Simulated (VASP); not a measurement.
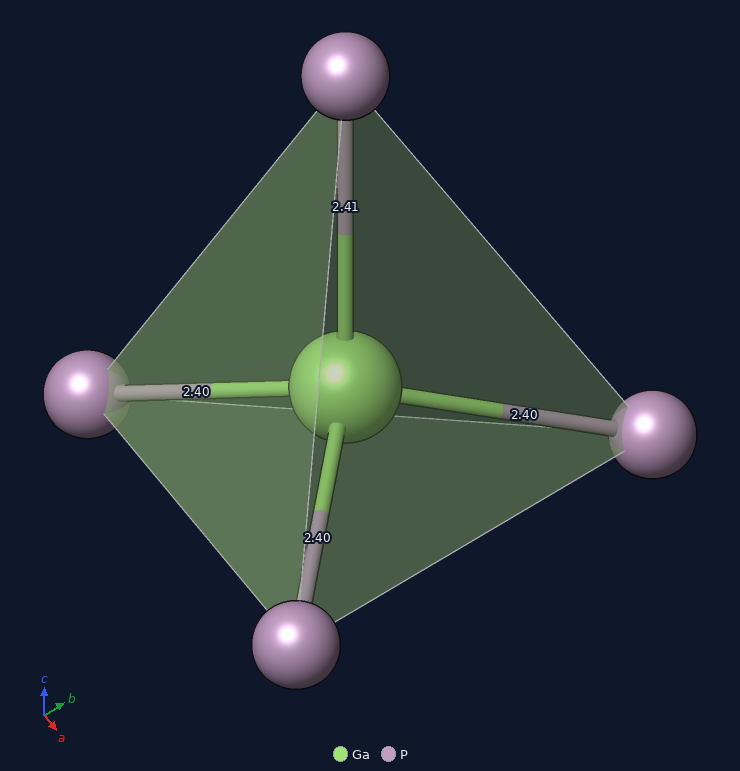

The GaP4 unit about Ga in GaP. Origin: the geometry relaxed with VASP Kohn-Sham DFT of a periodic cell, revPBE, VASP PAW PBE potentials, recommended (VASP).

GaP, space group P6_3mc (No. 186), a = 3.905 Å, b = 3.905 Å, c = 6.433 Å, α = 90.00°, β = 90.00°, γ = 120.00°

```tsv
site	Wyckoff	x	y	z
Ga	2b	0.3333	0.6667	0.0000
P	2b	0.3333	0.6667	0.3740
```

Q: Give the distortion indices.

A: It is closest to the tetrahedron.

```tsv
measure	value
mean bond length	2.398 Å
bond-length distortion index (Baur)	0.002
effective coordination number (Hoppe)	4.00
shape measure against the tetrahedron	0.00
shape measure against the see-saw	9.70
centre off the ligands' centroid by	0.01 Å
polyhedral volume	7.08 Å³
quadratic elongation	1.000
bond-angle variance	0.1 deg²
τ4	1.00
```

The revPBE cell relaxation behind this (4 atoms in its input) took 1.9 min (wall time) on one MPI rank of Intel Xeon Platinum 8559C (Emerald Rapids). The command was `mpirun -np 1 vasp_std > vasp.out`. The host was shared with other jobs, which can slow a run.
